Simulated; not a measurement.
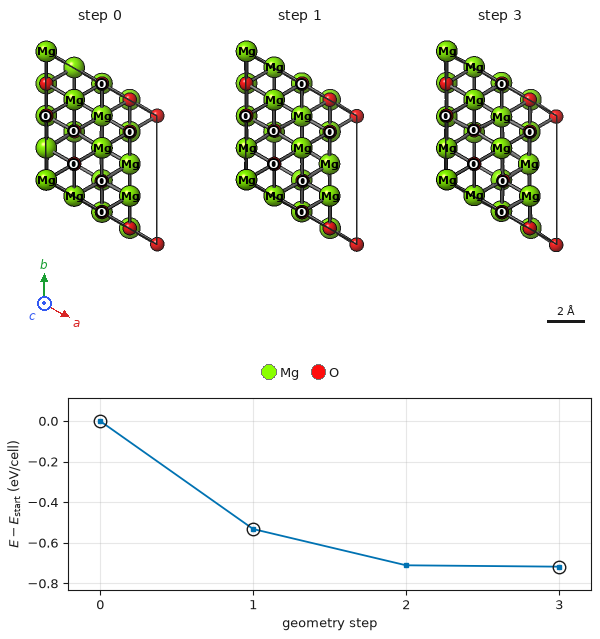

Frames of a relaxation of a defect cell of composition Mg15O16, marked on the history of the run. The picture is a ball-and-stick view of the cell of the calculation (origin shifted), seen along the c axis.

Level of theory: DFT PBE, scalar-relativistic, plane waves, PAW.

Input file:
```yaml
crystal:
  lattice:
    - [4.2535896649, -4.2535896649, 4.2535896649]
    - [-4.2535896649, 4.2535896649, 4.2535896649]
    - [-4.2535896649, -4.2535896649, -4.2535896649]
  atoms:
    - { symbol: Mg, position: [0.5, 0.75, 0.75] }
    - { symbol: Mg, position: [0.75, 0.75, 0.5] }
    - { symbol: Mg, position: [0.0, 0.0, 1.0] }
    - { symbol: Mg, position: [0.25, 0.0, 0.75] }
    - { symbol: Mg, position: [0.0, 0.75, 0.25] }
    - { symbol: Mg, position: [0.75, 0.25, 0.0] }
    - { symbol: Mg, position: [0.5, 0.0, 0.5] }
    - { symbol: Mg, position: [0.75, 0.0, 0.25] }
    - { symbol: Mg, position: [0.0, 0.25, 0.75] }
    - { symbol: Mg, position: [0.5, 0.5, 0.0] }
    - { symbol: Mg, position: [0.25, 0.25, 0.5] }
    - { symbol: Mg, position: [0.75, 0.5, 0.75] }
    - { symbol: Mg, position: [0.5, 0.25, 0.25] }
    - { symbol: Mg, position: [0.0, 0.5, 0.5] }
    - { symbol: Mg, position: [0.25, 0.5, 0.25] }
    - { symbol: O, position: [0.252506559, 0.0058645946, 0.255160343], spin: 0.333 }
    - { symbol: O, position: [0.4933318353, -0.0052656133, -0.0001280966], spin: 0.333 }
    - { symbol: O, position: [0.75, 0.0, 0.75] }
    - { symbol: O, position: [0.0, 0.25, 0.25] }
    - { symbol: O, position: [0.25, 0.25, 0.0] }
    - { symbol: O, position: [0.0, 0.0, 0.5] }
    - { symbol: O, position: [0.75, 0.5, 0.25] }
    - { symbol: O, position: [0.5, 0.25, 0.75] }
    - { symbol: O, position: [0.75, 0.25, 0.5] }
    - { symbol: O, position: [-0.0026938838, 0.4984055663, 0.0010043354], spin: 0.333 }
    - { symbol: O, position: [0.4984484857, 0.7402813144, 0.2458857701], spin: 0.333 }
    - { symbol: O, position: [0.2548001215, 0.5039602514, 0.7538370999], spin: 0.333 }
    - { symbol: O, position: [0.75, 0.75, 0.0] }
    - { symbol: O, position: [0.5, 0.5, 0.5] }
    - { symbol: O, position: [0.0080618119, 0.748718968, 0.7504370848], spin: 0.333 }
    - { symbol: O, position: [0.25, 0.75, 0.5] }
  host:
    lattice:
      - [0.0, 2.1267948325, 2.1267948325]
      - [2.1267948325, 0.0, 2.1267948325]
      - [2.1267948325, 2.1267948325, 0.0]
    atoms:
      - { symbol: Mg, position: [0.0, 0.0, 0.0] }
      - { symbol: O, position: [0.5, 0.5, 0.5] }
basis:
  ecutwfc: 420
  xc_grid: 2
kpoints:
  mp_grid: { grid: [2, 2, 2], shift: [0.5, 0.5, 0.5] }
hamiltonian:
  xc: pbe
scf:
  occupations: { method: gaussian, width: 0.02 }
  lower_state_search: "off"
output:
  forces: true
  stress: false
  eigenvalues: true
  populations: true
  charged_corrections:
    defect_position: [0.25, 0.75, 0.0]
    epsilon: [[11.1919, 0.0, 0.0], [0.0, 11.1919, 0.0], [0.0, 0.0, 11.1919]]
  write_density: true
  write_potential: true
  elf: true
  volumetric_format: npy
magnetization:
  spin_polarized: true
relax:
  adjacent_minimum: "off"
  f_tol: 0.03
  max_steps: 40
```

Launched with:
```bash
dft run input.yaml --threads 8 --pin off --max-ram 16384MiB --backend cpu --events-out ev --progress --plain --runs-dir out
```

Describe the path.

The largest move is that of O17, 0.16 Å along [1 1 0]. Largest moves by element: O 0.16 Å, Mg 0.06 Å. The cell doesn't change. Among the contacts that change: Mg6–O17 2.177 → 2.021 Å, Mg2–O30 2.169 → 2.020 Å, Mg11–O27 2.140 → 2.020 Å, Mg2–O26 2.110 → 2.020 Å. Among the angles between lasting bonds that change: O17–Mg1–O27 88.3° → 98.1°, O17–Mg8–O26 89.1° → 98.1°, O25–Mg12–O30 89.5° → 98.1°. Over 3 geometry steps the energy falls by 0.717 eV per cell of the calculation. The largest force component goes from 1.5 to 0.017 eV/Å. Cost: 93 s on 8 threads of Arm Neoverse V1, on a shared host, peak memory 1.9 GiB. From step 0 to 1: O17 moves most (0.10 Å), energy −0.532 eV per cell of the calculation. From step 1 to 3: O30 moves most (0.06 Å), energy −0.185 eV per cell of the calculation.

| step | E − E(0), meV/atom | largest force component, eV/Å |
| --- | --- | --- |
| 0 | 0.00 | 1.4851 |
| 1 | -17.16 | 0.6035 |
| 2 | -22.92 | 0.1166 |
| 3 | -23.14 | 0.0169 |

Limits of the set-up: the periodic images lie only 7.4 Å apart, so the values are limited by the cell's size.
